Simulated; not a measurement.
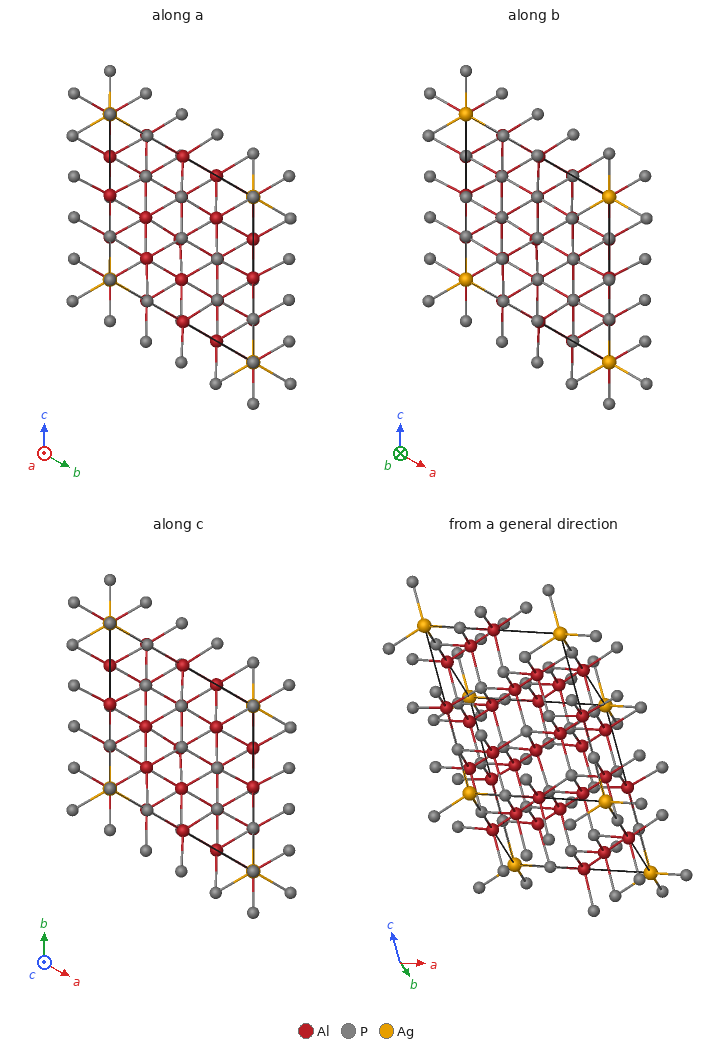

An orthographic ball-and-stick view of the structure, along the a axis, along the b axis, along the c axis and from a general direction. Atoms at the boundary of the simulation cell (the box) are drawn once for each face, edge or corner they touch. Some neighbours outside the box are added.

The lattice constants are a = 9.48 Å, b = 9.48 Å, c = 9.48 Å, α = 109.47°, β = 109.47°, γ = 109.47°.

The bonds drawn are Ag–P up to 3.12 Å, Al–P up to 2.96 Å (cut-off distances).

The composition is Al16AgP16.

**How is Al coordinated?**

Each Al has four P in a tetrahedral arrangement at about 2.3 to 2.4 Å. Not all metal-metal contacts are counted.

**To which atoms is each Ag bonded?**

Four P in a tetrahedral arrangement at about 2.5 Å. Not all metal-metal contacts are counted.

**How do the bonded atoms link up through the crystal?**

The bonds build a three-dimensional framework.

The structure was taken from a structure listed in the Materials Project, repeated into a supercell with a point defect put in. The cell was then strained or its atoms displaced on purpose. The atoms were relaxed in a fixed cell with DFT PBEsol, scalar-relativistic, plane waves, PAW.

Cost: a run of the PBEsol relaxation behind this (33 atoms in its input) took 46 s on 4 threads of Arm Neoverse V2, with a peak memory of 1.6 GiB. Launch command: `dft run input.yaml --threads 4 --pin off --max-ram 8192MiB --backend cpu --events-out ev --progress --plain --runs-dir out`. The host was shared, and the program was a development build.
